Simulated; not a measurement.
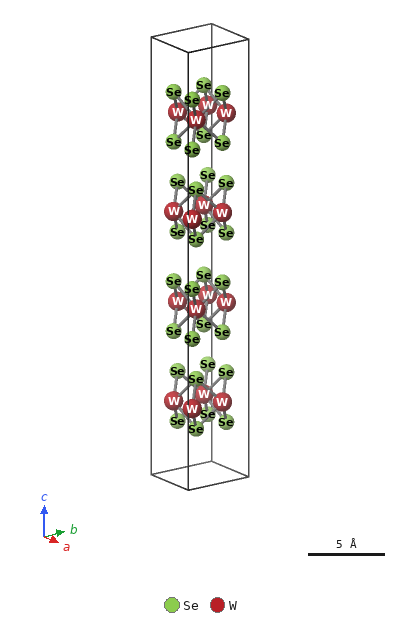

**Figure 1.** The input geometry (ball-and-stick view of the 2 × 2 repeat of the cell, with the vacuum cut short, seen slightly off an axis). An atom can appear more than once, as a periodic image. Near neighbours in the periodic cell (some may lie outside the picture): Se has 3 W at 2.53 Å; W has 6 Se at 2.53 Å.

# WSe$_{2}$: geometry relaxation (part 1 of 2)

WSe$_{2}$ (slab, 12 atoms in the cell), computed with DFT PBE+D3(BJ), scalar-relativistic, plane waves, PAW, no spin polarisation.

The structure derives from an entry of the Crystallography Open Database. The input holds or restrains some coordinates. It belongs to a series of runs on one base structure; here: clean slab, lower half held.

### Output
```
Engine: dft, aarch64-unknown-linux-gnu
Pseudopotentials: kind: paw
Pseudopotential: Se, paw, valence charge 16, recommended cutoff 420 eV (normal), Se.paw
Pseudopotential: W, paw, valence charge 14, recommended cutoff 420 eV (normal), W.paw
Functional definition: PBE
  parameter kappa = 0.804
  parameter beta = 0.06672455060314922
  exchange = pbe_x(kappa = kappa, mu = beta*pi^2/3)
  correlation = pbe_c(beta = beta)
Crystal: 12 atoms, lattice volume = 368.286 Å³
Basis set: ecut = 420 eV, 7333 PW (Γ), exchange–correlation on 48×48×540 points (8 copies of the dense FFT grid, shifted against one another)
Bands: 111, of which v1, the nominal top of the filled ones, is band 92 counted from 1 (91 counted from 0)
Symmetry: 6 space group operations
k-points: 12 of 81 (time reversal used)
Non-local potential: Se, projectors of the file, l = 0: 2, l = 1: 2, l = 2: 3, l = 3: 1
Non-local potential: W, projectors of the file, l = 0: 3, l = 1: 2, l = 2: 2, l = 3: 1
PAW form: soft (Blöchl's): semilocal exchange-correlation on the pseudo side does not see the compensation charge
PAW one-centre angular grid: Se, 590 points (default); XC on 64 Gauss nodes
PAW one-centre angular grid: W, 590 points (default); XC on 64 Gauss nodes
Initial density: superposition of atomic densities (neutral atoms: chi_scale 0, normalization atom), corrected by the library's trained network
Initial wavefunctions: pseudopotential atomic-orbital guess
Functional: x = pbe(κ = 0.804, μ = 0.2195149727645171), c = pbe(β = 0.06672455060314922)
SCF iter   1: F=—  HF=-85303.649769 eV  |F-HF|=—  |Δ(HF+E_count)|=         —  Δρ=3.72e-3  dr2=8.22e-2  ethr=1.77e-3  p=0.000 e·Å  D=3.18e-13 V/Å  ΔV_dip=-0.00 eV  dr2_dipole=1.50e-7  V_vac-E_F(+/−)=4.05/4.05 eV  ⟨swp⟩=7.3  Hψ=5010  notcnv=0  defer=11
efield: sawtooth ramp at fractional position 0.9800 (placed from the atoms, in the widest stretch of the axis that holds none; the zero of the levels goes with the place), width 0.0400; the density the first Hamiltonian is built on has a dipole p = 0.000 e·Å; the dipole correction subtracts the counter field D = 3.18e-13 V/Å, which shifts the + side's vacuum level by -0.00 eV against the − side's; the planar-averaged density in the ramp window peaks in size at 1.8e-5 e/Å³
preconditioner: auto → Resta (q_TF=auto, 2.430 Å⁻¹)  ε∞=4.5  [insulator: Δε(μ)=1.086 eV  Ē_g=8.779 eV  σ=0.050 eV  W_gap=1.00  n_scr=108 (ndim 8)  ℏωp=16.4 eV  f_vac=0.360  D(μ)=0.00/eV (n_scr^D=0)  ε∞_Penn≈4.5  vacuum switching on, ρ_ref=5.6e-3 e/Å³]
SCF iter   2: F=—  HF=-85303.656007 eV  |F-HF|=—  |Δ(HF+E_count)|=   6.24e-3  Δρ=2.18e-3  dr2=2.48e-2  ethr=4.47e-5  p=0.000 e·Å  D=4.00e-5 V/Å  ΔV_dip=-0.00 eV  dr2_dipole=2.66e-7  V_vac-E_F(+/−)=4.34/4.34 eV  ⟨swp⟩=2.0  Hψ=2062  notcnv=0  defer=119
SCF iter   3: F=—  HF=-85303.658599 eV  |F-HF|=—  |Δ(HF+E_count)|=   2.59e-3  Δρ=1.43e-3  dr2=3.01e-3  ethr=1.35e-5  p=-0.000 e·Å  D=-9.66e-7 V/Å  ΔV_dip=0.00 eV  dr2_dipole=6.27e-9  V_vac-E_F(+/−)=4.23/4.23 eV  ⟨swp⟩=2.1  Hψ=1523  notcnv=0  defer=119
SCF iter   4: F=—  HF=-85303.662324 eV  |F-HF|=—  |Δ(HF+E_count)|=   3.73e-3  Δρ=3.33e-4  dr2=4.30e-4  ethr=1.63e-6  p=0.000 e·Å  D=1.34e-5 V/Å  ΔV_dip=-0.00 eV  dr2_dipole=6.22e-8  V_vac-E_F(+/−)=4.24/4.24 eV  ⟨swp⟩=2.3  Hψ=1802  notcnv=0  defer=127
SCF iter   5: F=—  HF=-85303.662512 eV  |F-HF|=—  |Δ(HF+E_count)|=   1.88e-4  Δρ=6.58e-5  dr2=3.26e-5  ethr=2.34e-7  p=-0.000 e·Å  D=-8.42e-6 V/Å  ΔV_dip=0.00 eV  dr2_dipole=1.04e-8  V_vac-E_F(+/−)=4.24/4.24 eV  ⟨swp⟩=2.8  Hψ=2240  notcnv=0  defer=127
SCF iter   6: F=-85303.662521 eV  HF=-85303.662519 eV  |F-HF|=1.77e-6  |Δ(HF+E_count)|=   7.19e-6  Δρ=2.86e-5  dr2=4.08e-6  ethr=1.22e-8  p=0.000 e·Å  D=1.28e-6 V/Å  ΔV_dip=-0.00 eV  dr2_dipole=1.10e-9  V_vac-E_F(+/−)=4.24/4.24 eV  ⟨swp⟩=19.8  Hψ=14444  notcnv=0
SCF 1 converged in 6 iterations: F = -85303.662521 eV  dr2 = 4.08e-6
  greatest PAW one-centre occupation: 1.000 electrons in one spin orbital (limit 2), on the Se atom at site 6 (counted from 0), in its partial waves of l = 2
relax step   1: F+E_penalty+E_count = -85303.66252115 eV  Δ(F+E_penalty+E_count) = +0.000e0 eV  max|allowed force component| = 3.164e-2 eV/Å  Δτ_max = 0.0000 Å  (6 SCF iters, dr2 threshold 2.25e-5 eV, accepted)
Initial density: handed on by an earlier stage of this run
Initial wavefunctions: those handed on with the density
iter 1 solved again at ethr=6.54e-7 eV; its pass at ethr=3.10e-3 eV (dr2=1.20e-3 eV) is discarded
SCF iter   1: F=—  HF=-85303.662767 eV  |F-HF|=—  |Δ(HF+E_count)|=         —  Δρ=5.78e-4  dr2=1.13e-3  ethr=6.54e-7  p=0.000 e·Å  D=1.28e-6 V/Å  ΔV_dip=-0.00 eV  dr2_dipole=5.58e-6  V_vac-E_F(+/−)=4.24/4.24 eV  ⟨swp⟩=2.8  Hψ=3604  notcnv=0  defer=139
efield: sawtooth ramp at fractional position 0.9800 (handed on by an earlier solve), width 0.0400; the density the first Hamiltonian is built on has a dipole p = 0.000 e·Å; the dipole correction subtracts the counter field D = 1.28e-6 V/Å, which shifts the + side's vacuum level by -0.00 eV against the − side's; the planar-averaged density in the ramp window peaks in size at 4.5e-6 e/Å³
preconditioner: auto → Resta (q_TF=auto, 2.430 Å⁻¹)  ε∞=4.5  [insulator: Δε(μ)=1.119 eV  Ē_g=8.789 eV  σ=0.050 eV  W_gap=1.00  n_scr=108 (ndim 8)  ℏωp=16.4 eV  f_vac=0.360  D(μ)=0.00/eV (n_scr^D=0)  ε∞_Penn≈4.5  vacuum switching on, ρ_ref=5.6e-3 e/Å³]
SCF iter   2: F=—  HF=-85303.662670 eV  |F-HF|=—  |Δ(HF+E_count)|=   9.68e-5  Δρ=2.91e-4  dr2=3.10e-4  ethr=6.12e-7  p=-0.000 e·Å  D=-2.30e-4 V/Å  ΔV_dip=0.01 eV  dr2_dipole=9.70e-7  V_vac-E_F(+/−)=4.25/4.24 eV  ⟨swp⟩=2.0  Hψ=1460  notcnv=0  defer=139
SCF iter   3: F=—  HF=-85303.662652 eV  |F-HF|=—  |Δ(HF+E_count)|=   1.77e-5  Δρ=1.72e-4  dr2=1.33e-4  ethr=1.68e-7  p=-0.000 e·Å  D=-6.68e-5 V/Å  ΔV_dip=0.00 eV  dr2_dipole=3.38e-7  V_vac-E_F(+/−)=4.24/4.24 eV  ⟨swp⟩=2.1  Hψ=1735  notcnv=0  defer=139
SCF iter   4: F=—  HF=-85303.662649 eV  |F-HF|=—  |Δ(HF+E_count)|=   3.44e-6  Δρ=2.58e-5  dr2=8.14e-6  ethr=7.25e-8  p=-0.000 e·Å  D=-4.21e-5 V/Å  ΔV_dip=0.00 eV  dr2_dipole=7.26e-9  V_vac-E_F(+/−)=4.24/4.24 eV  ⟨swp⟩=2.2  Hψ=1486  notcnv=0  defer=139
SCF iter   5: F=—  HF=-85303.662439 eV  |F-HF|=—  |Δ(HF+E_count)|=   2.10e-4  Δρ=1.51e-5  dr2=2.97e-6  ethr=4.42e-9  p=-0.000 e·Å  D=-5.41e-5 V/Å  ΔV_dip=0.00 eV  dr2_dipole=1.69e-7  V_vac-E_F(+/−)=4.24/4.24 eV  ⟨swp⟩=3.0  Hψ=1731  notcnv=0  defer=139
SCF iter   6: F=—  HF=-85303.662439 eV  |F-HF|=—  |Δ(HF+E_count)|=   1.90e-7  Δρ=4.36e-6  dr2=2.41e-7  ethr=1.61e-9  p=-0.000 e·Å  D=-9.28e-7 V/Å  ΔV_dip=0.00 eV  dr2_dipole=1.11e-8  V_vac-E_F(+/−)=4.24/4.24 eV  ⟨swp⟩=2.0  Hψ=1549  notcnv=0  defer=139
SCF iter   7: F=-85303.662439 eV  HF=-85303.662439 eV  |F-HF|=4.35e-8  |Δ(HF+E_count)|=   1.18e-8  Δρ=2.40e-6  dr2=8.19e-8  ethr=5.43e-11  p=-0.000 e·Å  D=-6.45e-6 V/Å  ΔV_dip=0.00 eV  dr2_dipole=2.63e-8  V_vac-E_F(+/−)=4.24/4.24 eV  ⟨swp⟩=17.4  Hψ=11185  notcnv=0
SCF 2 converged in 7 iterations: F = -85303.662439 eV  dr2 = 8.19e-8
relax step   2: F+E_penalty+E_count = -85303.66243851 eV  Δ(F+E_penalty+E_count) = +8.263e-5 eV  max|allowed force component| = 3.575e-2 eV/Å  Δτ_max = 0.0162 Å  (7 SCF iters, rejected (line search))
SCF iter   1: F=—  HF=-85303.662844 eV  |F-HF|=—  |Δ(HF+E_count)|=         —  Δρ=5.74e-4  dr2=1.07e-3  ethr=6.12e-6  p=-0.000 e·Å  D=-6.45e-6 V/Å  ΔV_dip=0.00 eV  dr2_dipole=3.75e-6  V_vac-E_F(+/−)=4.24/4.24 eV  ⟨swp⟩=2.5  Hψ=2206  notcnv=0  defer=139
efield: sawtooth ramp at fractional position 0.9800 (handed on by an earlier solve), width 0.0400; the density the first Hamiltonian is built on has a dipole p = -0.000 e·Å; the dipole correction subtracts the counter field D = -6.45e-6 V/Å, which shifts the + side's vacuum level by +0.00 eV against the − side's; the planar-averaged density in the ramp window peaks in size at 7.2e-6 e/Å³
preconditioner: auto → Resta (q_TF=auto, 2.430 Å⁻¹)  ε∞=4.5  [insulator: Δε(μ)=1.119 eV  Ē_g=8.792 eV  σ=0.050 eV  W_gap=1.00  n_scr=108 (ndim 8)  ℏωp=16.4 eV  f_vac=0.360  D(μ)=0.00/eV (n_scr^D=0)  ε∞_Penn≈4.5  vacuum switching on, ρ_ref=5.6e-3 e/Å³]
SCF iter   2: F=—  HF=-85303.662752 eV  |F-HF|=—  |Δ(HF+E_count)|=   9.20e-5  Δρ=2.89e-4  dr2=2.79e-4  ethr=5.84e-7  p=0.000 e·Å  D=1.83e-4 V/Å  ΔV_dip=-0.01 eV  dr2_dipole=4.46e-8  V_vac-E_F(+/−)=4.22/4.23 eV  ⟨swp⟩=2.0  Hψ=1781  notcnv=0  defer=139
SCF iter   3: F=—  HF=-85303.662735 eV  |F-HF|=—  |Δ(HF+E_count)|=   1.69e-5  Δρ=1.65e-4  dr2=1.21e-4  ethr=1.51e-7  p=0.000 e·Å  D=1.11e-4 V/Å  ΔV_dip=-0.00 eV  dr2_dipole=1.34e-9  V_vac-E_F(+/−)=4.23/4.24 eV  ⟨swp⟩=2.0  Hψ=1745  notcnv=0  defer=139
SCF iter   4: F=—  HF=-85303.662723 eV  |F-HF|=—  |Δ(HF+E_count)|=   1.21e-5  Δρ=2.48e-5  dr2=6.75e-6  ethr=6.56e-8  p=0.000 e·Å  D=3.03e-5 V/Å  ΔV_dip=-0.00 eV  dr2_dipole=2.91e-7  V_vac-E_F(+/−)=4.23/4.23 eV  ⟨swp⟩=2.1  Hψ=1478  notcnv=0  defer=139
SCF iter   5: F=—  HF=-85303.662522 eV  |F-HF|=—  |Δ(HF+E_count)|=   2.00e-4  Δρ=1.37e-5  dr2=2.04e-6  ethr=3.67e-9  p=0.000 e·Å  D=9.10e-5 V/Å  ΔV_dip=-0.00 eV  dr2_dipole=4.59e-7  V_vac-E_F(+/−)=4.23/4.24 eV  ⟨swp⟩=2.9  Hψ=1725  notcnv=0  defer=139
SCF iter   6: F=—  HF=-85303.662522 eV  |F-HF|=—  |Δ(HF+E_count)|=   1.17e-7  Δρ=4.30e-6  dr2=2.11e-7  ethr=1.11e-9  p=0.000 e·Å  D=1.85e-5 V/Å  ΔV_dip=-0.00 eV  dr2_dipole=1.69e-8  V_vac-E_F(+/−)=4.23/4.23 eV  ⟨swp⟩=2.0  Hψ=1772  notcnv=0  defer=139
SCF iter   7: F=-85303.662522 eV  HF=-85303.662522 eV  |F-HF|=1.62e-8  |Δ(HF+E_count)|=   1.03e-9  Δρ=2.23e-6  dr2=5.23e-8  ethr=5.43e-11  p=0.000 e·Å  D=2.33e-5 V/Å  ΔV_dip=-0.00 eV  dr2_dipole=1.46e-8  V_vac-E_F(+/−)=4.23/4.24 eV  ⟨swp⟩=17.1  Hψ=11068  notcnv=0
SCF 3 converged in 7 iterations: F = -85303.662522 eV  dr2 = 5.23e-8
  greatest PAW one-centre occupation: 1.000 electrons in one spin orbital (limit 2), on the Se atom at site 8 (counted from 0), in its partial waves of l = 2
relax step   3: F+E_penalty+E_count = -85303.66252231 eV  Δ(F+E_penalty+E_count) = -1.164e-6 eV  max|allowed force component| = 3.148e-2 eV/Å  Δτ_max = 0.0000 Å  (7 SCF iters, accepted)
SCF iter   1: F=—  HF=-85303.662765 eV  |F-HF|=—  |Δ(HF+E_count)|=         —  Δρ=5.38e-4  dr2=9.56e-4  ethr=5.10e-6  p=0.000 e·Å  D=2.33e-5 V/Å  ΔV_dip=-0.00 eV  dr2_dipole=7.91e-6  V_vac-E_F(+/−)=4.23/4.24 eV  ⟨swp⟩=2.7  Hψ=2200  notcnv=0  defer=139
efield: sawtooth ramp at fractional position 0.9800 (handed on by an earlier solve), width 0.0400; the density the first Hamiltonian is built on has a dipole p = 0.000 e·Å; the dipole correction subtracts the counter field D = 2.33e-5 V/Å, which shifts the + side's vacuum level by -0.00 eV against the − side's; the planar-averaged density in the ramp window peaks in size at 4.4e-6 e/Å³
SCF iter   2: F=—  HF=-85303.662685 eV  |F-HF|=—  |Δ(HF+E_count)|=   8.02e-5  Δρ=2.70e-4  dr2=2.48e-4  ethr=5.20e-7  p=-0.001 e·Å  D=-2.66e-4 V/Å  ΔV_dip=0.01 eV  dr2_dipole=2.18e-6  V_vac-E_F(+/−)=4.25/4.24 eV  ⟨swp⟩=2.0  Hψ=1784  notcnv=0  defer=139
SCF iter   3: F=—  HF=-85303.662669 eV  |F-HF|=—  |Δ(HF+E_count)|=   1.58e-5  Δρ=1.56e-4  dr2=1.01e-4  ethr=1.35e-7  p=-0.000 e·Å  D=-4.07e-5 V/Å  ΔV_dip=0.00 eV  dr2_dipole=8.56e-7  V_vac-E_F(+/−)=4.24/4.24 eV  ⟨swp⟩=2.0  Hψ=1733  notcnv=0  defer=139
SCF iter   4: F=—  HF=-85303.662669 eV  |F-HF|=—  |Δ(HF+E_count)|=   9.54e-8  Δρ=2.31e-5  dr2=5.51e-6  ethr=5.51e-8  p=-0.000 e·Å  D=-5.58e-5 V/Å  ΔV_dip=0.00 eV  dr2_dipole=6.12e-8  V_vac-E_F(+/−)=4.24/4.24 eV  ⟨swp⟩=2.1  Hψ=1478  notcnv=0  defer=139
SCF iter   5: F=—  HF=-85303.662454 eV  |F-HF|=—  |Δ(HF+E_count)|=   2.15e-4  Δρ=1.29e-5  dr2=1.83e-6  ethr=3.00e-9  p=-0.000 e·Å  D=-2.52e-5 V/Å  ΔV_dip=0.00 eV  dr2_dipole=2.02e-11  V_vac-E_F(+/−)=4.24/4.24 eV  ⟨swp⟩=3.0  Hψ=2106  notcnv=0  defer=139
SCF iter   6: F=—  HF=-85303.662454 eV  |F-HF|=—  |Δ(HF+E_count)|=   8.44e-8  Δρ=3.74e-6  dr2=1.38e-7  ethr=9.94e-10  p=-0.000 e·Å  D=-1.03e-5 V/Å  ΔV_dip=0.00 eV  dr2_dipole=2.77e-10  V_vac-E_F(+/−)=4.24/4.24 eV  ⟨swp⟩=2.0  Hψ=1894  notcnv=0  defer=139
SCF iter   7: F=-85303.662454 eV  HF=-85303.662454 eV  |F-HF|=3.29e-9  |Δ(HF+E_count)|=   1.18e-9  Δρ=1.86e-6  dr2=4.03e-8  ethr=5.43e-11  p=0.000 e·Å  D=2.95e-7 V/Å  ΔV_dip=-0.00 eV  dr2_dipole=9.66e-10  V_vac-E_F(+/−)=4.24/4.24 eV  ⟨swp⟩=16.8  Hψ=11103  notcnv=0
SCF 4 converged in 7 iterations: F = -85303.662454 eV  dr2 = 4.03e-8
relax step   4: F+E_penalty+E_count = -85303.66245362 eV  Δ(F+E_penalty+E_count) = +6.869e-5 eV  max|allowed force component| = 3.559e-2 eV/Å  Δτ_max = 0.0154 Å  (7 SCF iters, rejected (line search))
SCF iter   1: F=—  HF=-85303.662826 eV  |F-HF|=—  |Δ(HF+E_count)|=         —  Δρ=4.07e-4  dr2=5.35e-4  ethr=3.01e-6  p=0.000 e·Å  D=2.98e-7 V/Å  ΔV_dip=-0.00 eV  dr2_dipole=2.90e-7  V_vac-E_F(+/−)=4.24/4.24 eV  ⟨swp⟩=2.2  Hψ=2159  notcnv=0  defer=139
efield: sawtooth ramp at fractional position 0.9800 (handed on by an earlier solve), width 0.0400; the density the first Hamiltonian is built on has a dipole p = 0.000 e·Å; the dipole correction subtracts the counter field D = 2.98e-7 V/Å, which shifts the + side's vacuum level by -0.00 eV against the − side's; the planar-averaged density in the ramp window peaks in size at 6.3e-6 e/Å³
preconditioner: auto → Resta (q_TF=auto, 2.430 Å⁻¹)  ε∞=4.5  [insulator: Δε(μ)=1.120 eV  Ē_g=8.790 eV  σ=0.050 eV  W_gap=1.00  n_scr=108 (ndim 8)  ℏωp=16.4 eV  f_vac=0.360  D(μ)=0.00/eV (n_scr^D=0)  ε∞_Penn≈4.5  vacuum switching on, ρ_ref=5.6e-3 e/Å³]
SCF iter   2: F=—  HF=-85303.662796 eV  |F-HF|=—  |Δ(HF+E_count)|=   3.07e-5  Δρ=2.05e-4  dr2=1.45e-4  ethr=2.91e-7  p=-0.000 e·Å  D=-6.99e-5 V/Å  ΔV_dip=0.00 eV  dr2_dipole=2.04e-6  V_vac-E_F(+/−)=4.23/4.23 eV  ⟨swp⟩=2.0  Hψ=1705  notcnv=0  defer=139
SCF iter   3: F=—  HF=-85303.662787 eV  |F-HF|=—  |Δ(HF+E_count)|=   9.09e-6  Δρ=1.18e-4  dr2=6.42e-5  ethr=7.90e-8  p=0.000 e·Å  D=8.84e-5 V/Å  ΔV_dip=-0.00 eV  dr2_dipole=8.70e-7  V_vac-E_F(+/−)=4.23/4.24 eV  ⟨swp⟩=2.1  Hψ=1770  notcnv=0  defer=139
SCF iter   4: F=—  HF=-85303.662572 eV  |F-HF|=—  |Δ(HF+E_count)|=   2.14e-4  Δρ=1.70e-5  dr2=2.66e-6  ethr=3.49e-8  p=-0.000 e·Å  D=-1.78e-5 V/Å  ΔV_dip=0.00 eV  dr2_dipole=6.42e-7  V_vac-E_F(+/−)=4.24/4.23 eV  ⟨swp⟩=2.0  Hψ=1500  notcnv=0  defer=139
SCF iter   5: F=—  HF=-85303.662572 eV  |F-HF|=—  |Δ(HF+E_count)|=   5.79e-9  Δρ=9.12e-6  dr2=1.14e-6  ethr=1.45e-9  p=0.000 e·Å  D=7.41e-5 V/Å  ΔV_dip=-0.00 eV  dr2_dipole=4.88e-7  V_vac-E_F(+/−)=4.23/4.24 eV  ⟨swp⟩=3.0  Hψ=1682  notcnv=0  defer=139
SCF iter   6: F=—  HF=-85303.662572 eV  |F-HF|=—  |Δ(HF+E_count)|=   6.06e-8  Δρ=3.33e-6  dr2=1.05e-7  ethr=6.19e-10  p=0.000 e·Å  D=2.42e-5 V/Å  ΔV_dip=-0.00 eV  dr2_dipole=6.39e-10  V_vac-E_F(+/−)=4.23/4.24 eV  ⟨swp⟩=2.0  Hψ=1508  notcnv=0  defer=139
SCF iter   7: F=-85303.662572 eV  HF=-85303.662572 eV  |F-HF|=5.69e-9  |Δ(HF+E_count)|=   2.56e-9  Δρ=1.50e-6  dr2=2.27e-8  ethr=5.43e-11  p=0.000 e·Å  D=2.23e-5 V/Å  ΔV_dip=-0.00 eV  dr2_dipole=6.59e-9  V_vac-E_F(+/−)=4.23/4.24 eV  ⟨swp⟩=15.8  Hψ=10263  notcnv=0
SCF 5 converged in 7 iterations: F = -85303.662572 eV  dr2 = 2.27e-8
  greatest PAW one-centre occupation: 1.000 electrons in one spin orbital (limit 2), on the Se atom at site 3 (counted from 0), in its partial waves of l = 2
relax step   5: F+E_penalty+E_count = -85303.66257208 eV  Δ(F+E_penalty+E_count) = -4.977e-5 eV  max|allowed force component| = 4.805e-3 eV/Å  Δτ_max = 0.0072 Å  (7 SCF iters, accepted)
```

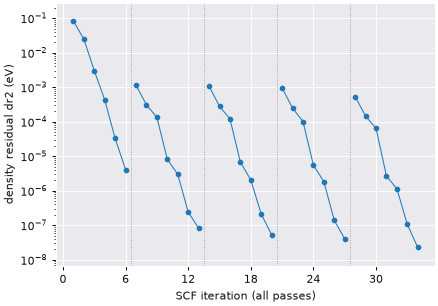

**Figure 2.** Convergence of the self-consistent field: density residual dr2 against the SCF iteration. The dotted lines part the SCF passes of the relaxation: geometry steps, rejected trials and re-solves on a re-selected basis. The 5 passes take 6 to 7 iterations each, 34 in all.

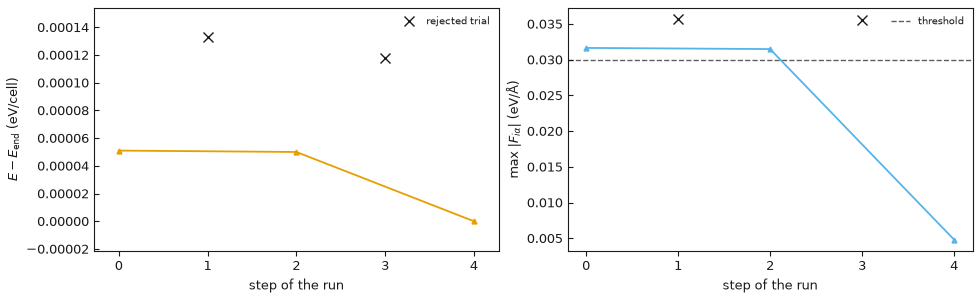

**Figure 3.** Progress of the restrained relaxation, step by step (the first geometry is step 0 here and step 1 in the log). Se12 moves most: 0.007 Å. By element the largest moves are Se 0.007 Å, W 0.005 Å. The cell stays as it was. Over 4 geometry steps the energy falls by 0.1 meV per cell of the calculation. Largest force component left free by the constraints: 0.032 eV/Å at the start, 0.0048 eV/Å at the end. The line search rejected the trial steps at points 1, 3 (counted from 0) and went back. (Atoms are counted from 1 in the order of the input.)

```
WARN: The input density's exchange-correlation potential varies sharply where the density is thin. Do not read a vacuum level from v_tot or v_xc, or from such a field of the output density. On a cell that repeats whose density bears no net charge and no dipole along the vacuum's axis use v_es (v_loc + v_h of the components); under efield.dipole_correction with no amplitude use v_es + v_field, which holds any external_charges[].barrier, or the levels of the report's work_function block, which leave it out; under a non-zero efield.amplitude the vacuum is tilted and has no level; on a cell that repeats and bears such a dipole with no correction it is tilted too, and efield.dipole_correction with no amplitude gives each side of its ramp a level where efield: is served; in a cell that repeats whose density bears a net charge (total_charge, or a fill off its count) it is curved and has none; of a slab under crystal.periodic whose density bears no net charge use v_es, which has a level on each side, short of where the two are joined; of another it falls or rises all the way out and has none; of a slab beside external_charges read slab_vacuum_level instead, which it has where they leave it neutral. The grid or the basis barely resolves most such structure, and the values can differ between equally converged runs; as a rule a tighter scf.convergence.dr2_threshold does not remove it. Where the density itself ripples (under the LDA too) a higher basis.ecutwfc lessens it. The files hold the spikes' plane waves up to the density's cutoff. Files: v_tot and the like, and their columns of v_z.tsv (output.write_potential); v_xc and the like, and their columns of v_comp_z.tsv (output.write_potential_components); where files of the output density stand in their place, no point of their own thin density is over the threshold below, and this is of outcome.potential() and, of a run that writes arrays (npy), the arrays of these names. Measured: with its Gaussian average of σ = 0.25 Å subtracted twice, the exchange-correlation potential is over 0.1 eV at 1 of the grid points where the equally averaged density (valence and model cores) is under 1e-3 e/Å³, and 0.163 eV at the most among them, at an averaged density of 1.1e-6 e/Å³. See output.write_potential in the manual, Limitations
SCF converged after 7 iterations
Free energy (F): -85303.662572 eV
Harris-Foulkes:  -85303.662572 eV  (|F-HF|=5.69e-9)
Internal energy: -85303.662572 eV  (E = F + TS)
E sigma→0 (E₀):  -85303.662572 eV
```

Time and hardware: a run of the PBE+D3(BJ) relaxation behind this (12 atoms in its input) needed 65 s of wall time on 4 threads of Intel Xeon Platinum 8259CL (Skylake/Cascade Lake), with a peak memory of 1.3 GiB. The command was `dft run input.yaml --threads 4 --pin off --max-ram 10240MiB --backend cpu --events-out ev --progress --plain --runs-dir out`. The host was shared, and the program was a development build.
